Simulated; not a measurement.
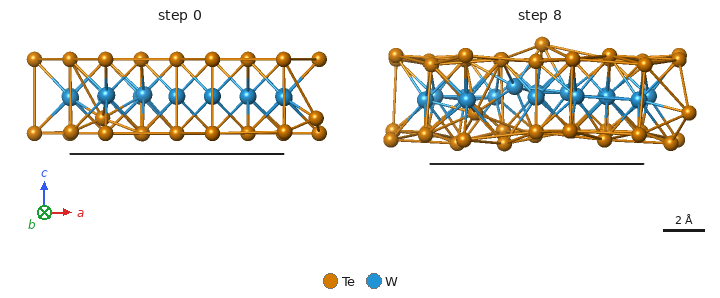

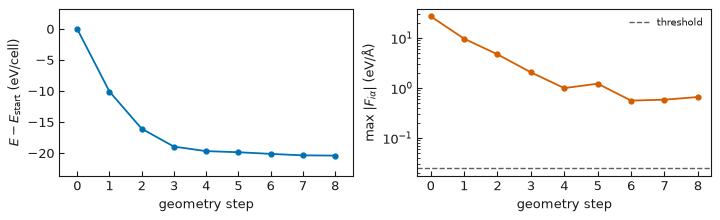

First and last geometry of a relaxation of a defect cell of composition Te$_{25}$W$_{12}$, with the history of the run. The picture is a ball-and-stick view of the cell of the calculation, outlined in the plane, without the vacuum (origin shifted), seen along the b axis.

Case: Te interstitial, charge +0, atoms relaxed at the host's cell.

All numbers below come from DFT PBE+D3(BJ), scalar-relativistic, plane waves, PAW. (plane-wave cutoff 420 eV; k-point mesh 2 × 2 × 2; occupations gaussian; smearing width 0.01 eV; no spin polarisation; atoms relaxed in a fixed cell; force threshold 0.025 eV/Å; at most 45 steps)

**What do the curves and the structures tell?**

The run was cut off at its time limit before it had confirmed the relaxation, so the last structure need not be the relaxed one. The energy falls by 20.385 eV per cell of the calculation in 8 geometry steps. Largest force component: 27 eV/Å at the start, 0.66 eV/Å at the end. The atom that moves furthest relative to the layer's centre is a Te atom (0.80 Å at 23° to the normal (+c side)). By element the largest moves are Te 0.80 Å, W 0.76 Å. The cell doesn't change. Some distances before and after: Te–W 2.822 → 4.122 Å, Te–W 2.862 → 4.113 Å, Te–Te 1.957 → 3.039 Å, Te–Te 3.571 → 4.638 Å. New bonds form: W–W (3.38 → 2.67 Å), W–W (3.44 → 2.68 Å). Bonds break: Te–W (2.82 → 4.12 Å), Te–W (2.86 → 4.11 Å). Bond angles that change, for instance: W–Te–Te 118.0° → 86.9°, W–Te–Te 118.0° → 87.6°, Te–Te–W 70.0° → 100.2°. Cost: 36 min on 4 threads of Arm Neoverse V2, with other jobs on the host, peak memory 8.3 GiB.
